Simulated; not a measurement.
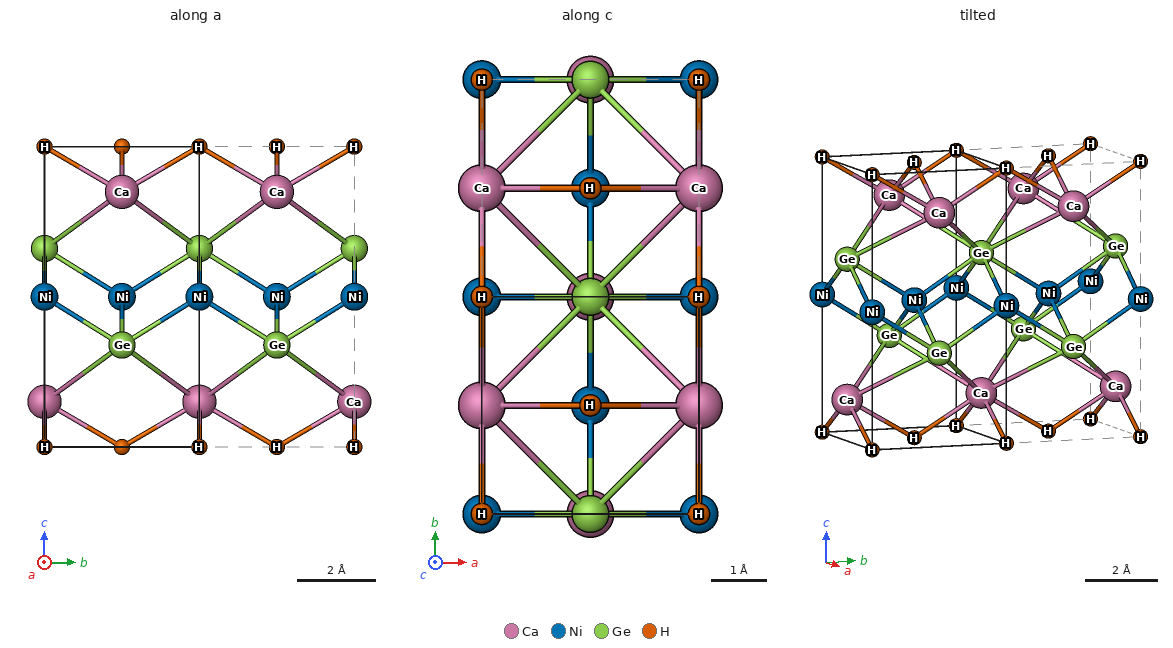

Structure drawing (ball-and-stick), viewed along the a axis, along the c axis and slightly off an axis. The structure is repeated 1×2×1 times; solid lines mark one conventional unit cell. Cell: a = 3.993 Å, b = 3.993 Å, c = 7.743 Å, α = 90.00°, β = 90.00°, γ = 90.00°.

Formula: CaNiGeH. It belongs to space group P4/nmm (No. 129) and has a primitive tetragonal lattice. With Z = 2, the cell contains 2 Ca, 2 Ni, 2 Ge, 2 H.

Provenance: a structure as deposited in the Crystallography Open Database, scaled to 99.2 % of the listed volume; not relaxed. It was run through an electronic-structure code as a DFT input.

Cost: the run behind this (8 atoms in its input) took 2.7 min of wall time on one thread (processor not recorded). The program was a development build.
